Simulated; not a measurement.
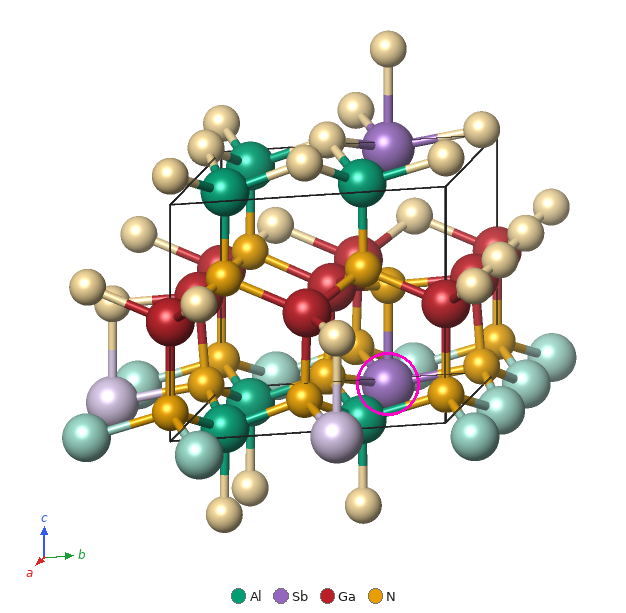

Shown here is a ball-and-stick view of the crystal, taken slightly off an axis. One conventional unit cell is framed, with atoms on its boundary repeated. The bonded neighbours beyond the faces are included, in fainter colours.

A stick is drawn for Al–N up to 2.41 Å, Ga–N up to 2.48 Å, N–Sb up to 2.73 Å (cut-off distances).

The composition is Al3Ga4SbN8.

### How many neighbours does Al have, and of what kind?

Each Al has four N in a distorted tetrahedral arrangement.

### Look at the ringed atom: what is it and what does it bond to?

It is the only antimony atom in the cell, bonded to four N.

### Give the coordination environment of Ga.

Four N in a distorted tetrahedral arrangement.

### What kind of network do the bonds form?

The bonds build a three-dimensional framework.

### How highly coordinated are the atoms?

As the bonds are drawn, the neighbour counts come to N 4.

Its origin is a structure listed in the Materials Project, with elements exchanged, so it need not be a known form of the compound. It is drawn as it came out of a relaxation with DFT r2SCAN, scalar-relativistic, plane waves, PAW.

Cost: the r2SCAN cell relaxation behind this (16 atoms in its input) needed 3 min of wall time on 2 threads of virtual AMD Turin (Zen 5), with a peak memory of 1.2 GiB. Command: `dft run input.yaml --threads 2 --pin off --max-ram 5120MiB --backend cpu --events-out ev --progress --plain --runs-dir out`. The host was shared, and the program was a development build.
